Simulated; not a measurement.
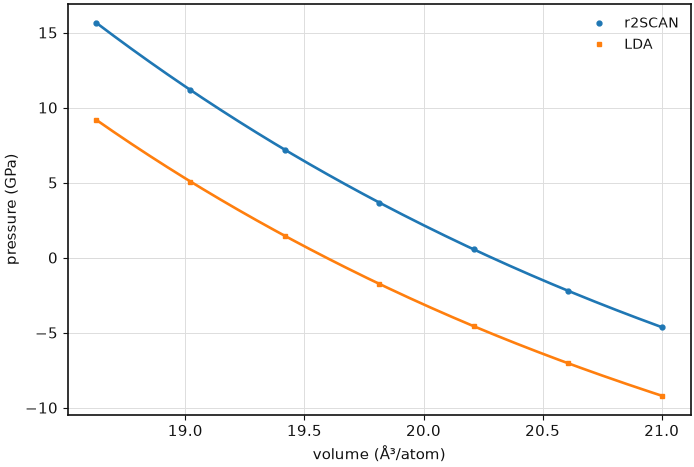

Calculation: plane-wave DFT, no spin polarisation; energies at scaled volumes of the given cell, shape and fractions fixed, counted from the fit's minimum, third-order Birch-Murnaghan fit. All runs: no spin polarisation.

- k mesh: 8×8×5
- occupations: Fermi–Dirac
- smearing width: 0.05 eV
- potentials: built-in PAW

**Figure.** Pressure against volume, with one curve for each functional, for SnPt (space group P6_3/mmc).

Settings that differ: r2SCAN: density cutoff 2000 eV, wave cutoff 500 eV; LDA: density cutoff 1680 eV, wave cutoff 420 eV.

The fitted equilibrium volumes, smallest first, are LDA 19.591, r2SCAN 20.286 Å³/atom. The fitted bulk moduli, smallest first, are r2SCAN 146.7, LDA 159.2 GPa. For r2SCAN, the pressure falls from 15.66 GPa at volume 18.63 Å³/atom to −4.65 GPa at 21.00 Å³/atom, and changes sign near 20.29 Å³/atom. For LDA, the pressure falls from 9.19 GPa at volume 18.63 Å³/atom to −9.22 GPa at 21.00 Å³/atom, and changes sign near 19.60 Å³/atom.

Note: spin-orbit coupling left out, heavy elements; shape and atomic fractions are frozen while scaling, which makes layered, chain and framework solids too stiff.

Time and hardware: 16 timed runs behind this (inputs of 4 atoms) took 3.2 to 39 s of wall time each (median 5 s), on 1 to 2 threads of Arm Neoverse V2 or Intel Xeon at 2.3 GHz. For example: LDA single point (7 runs), 3.2 to 4.4 s each on one thread; r2SCAN equation of state, 39 s on 2 threads. This isn't a like-for-like benchmark. The hosts were shared, so the times are rough. The program was a development build.
